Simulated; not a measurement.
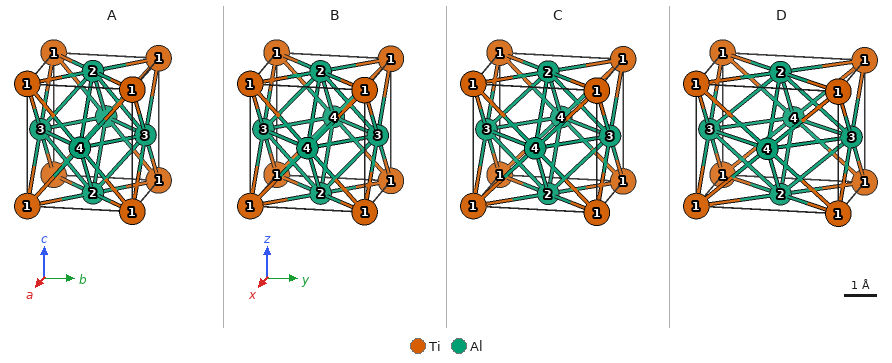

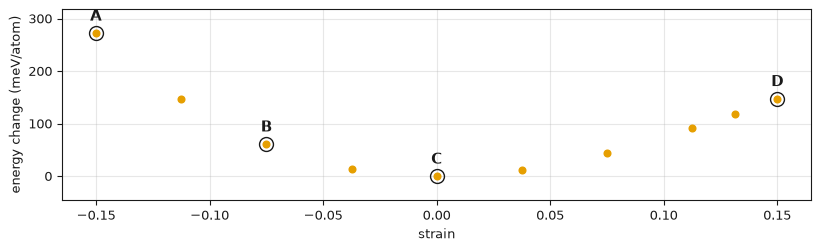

Crystalline TiAl3 (Pm-3m): the cell is strained along y alone, with the atoms kept at their fractional coordinates. x, y and z are the Cartesian axes of the input. The lettered frames are marked on the plot. The picture is a ball-and-stick view of the cell of the calculation, seen slightly off an axis.

All numbers below come from an electronic-structure code, DFT PBEsol, scalar-relativistic, plane waves, PAW. (plane-wave cutoff 420 eV; k-point mesh 12 × 12 × 12; occupations gaussian; smearing width 0.15 eV; no spin polarisation). Energies (free energies at the smearing named) are counted from the relaxed crystal.

**Describe the profile.**

The lowest computed point lies at the strain 0.00 (0.0 meV/atom). The end points stand at 272.4 meV/atom (−0.15) and 147.8 meV/atom (0.15). The distortion takes the space group from Pm-3m to P4/mmm. At the strain −0.15 the cell of the drawing goes b 3.948 → 3.356 Å.

Timing: 10 of the runs behind this (PBEsol single point; inputs of 4 atoms) took 2.2 to 6.6 s of wall time each (median 5 s), on one thread of Intel Xeon 6975P-C (Granite Rapids). The hosts were shared, and the program was a development build.
